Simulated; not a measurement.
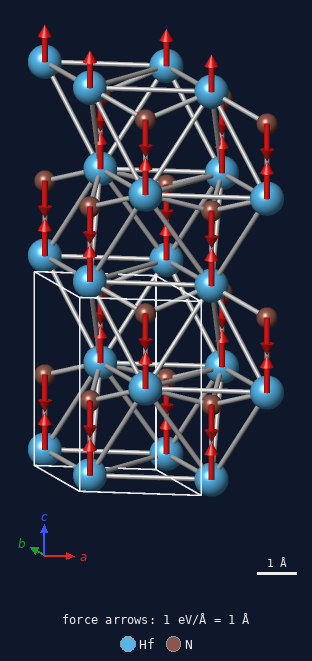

A changed version of a symmetric starting cell of HfN (made from another compound by putting Hf in place of Ta), with the computed forces as red arrows. Besides, all lengths are scaled by +2.3 % (volume +7.0 %). Style: ball-and-stick. Shown: the cell of the calculation, repeated 2 × 2 × 2 with one cell outlined, slightly off an axis.

All numbers below come from an electronic-structure code, DFT PBEsol, scalar-relativistic, plane waves, PAW. Settings: plane-wave cutoff 420 eV; k-point mesh 15 × 15 × 8; occupations gaussian; smearing width 0.1 eV; no spin polarisation.

Describe the distortion and the response.

The atoms keep their fractional coordinates. No relaxation follows. The starting cell wasn't computed here and needn't be at equilibrium, so the pressure needn't be due to the change alone. Some distances before and after: Hf–Hf 3.088 → 3.158 Å, Hf–Hf 3.071 → 3.141 Å, Hf–N 1.926 → 1.970 Å, Hf–N 1.873 → 1.916 Å. The space group stays P6_3mc (No. 186). The pressure is 88.5 GPa (not all of it need come from the change, since the unchanged cell can be under pressure at this level too). The principal stresses (compression positive) are 73.7 GPa along c and 95.9 GPa across it. The largest forces, 0.99 eV/Å, act on Hf and N.

Cost: the PBEsol single point behind this (4 atoms in its input) took 21 s of wall time on one thread (processor not recorded). The program was a development build.
